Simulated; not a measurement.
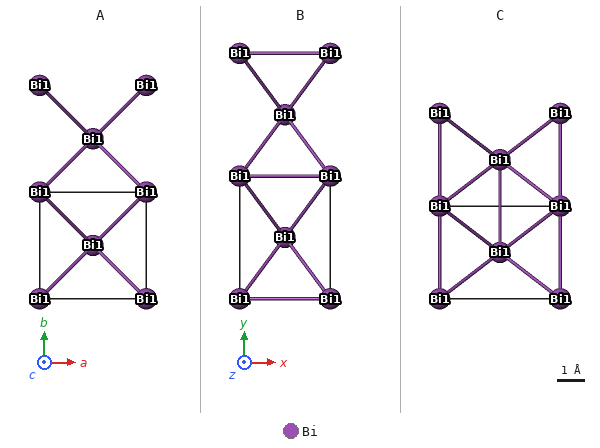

A crystal of Bi (Im-3m): the cell is strained along x and oppositely along y, with the atoms kept at their fractional coordinates. x, y and z are the Cartesian axes of the input. Style: ball-and-stick. Shown: the conventional cell (2 times the calculation's cell), repeated 1 × 2 × 2 with one cell outlined, along the c axis. Lengths and directions refer to the drawn axes.

All numbers below come from DFT LDA, scalar-relativistic, plane waves, PAW. (plane-wave cutoff 420 eV; k-point mesh 18 × 18 × 18; occupations gaussian; smearing width 0.15 eV; no spin polarisation). Energies (free energies at the smearing named) are counted from the cell as listed in its source, which wasn't relaxed.

Rank the frames from lowest to highest energy.

Lowest first: A (the strain 0.00, 0.0 meV/atom), C (the strain 0.1312, 13.3 meV/atom), B (the strain −0.15, 17.6 meV/atom). Over the whole scan: the lowest computed point lies at the strain 0.00 (0.0 meV/atom). The end points stand at 17.6 meV/atom (−0.15) and 17.6 meV/atom (0.15). The unrelaxed reference is under a pressure of −3.2 GPa. The distortion takes the space group from Im-3m to Immm. At the strain −0.15 the cell of the drawing goes a 3.963 → 3.368 Å, b 3.963 → 4.557 Å.

Timing: 9 of the runs behind this (LDA single point) took 1.6 to 6.7 s of wall time each (median 6.5 s), on one thread (processor not recorded). The program was a development build.
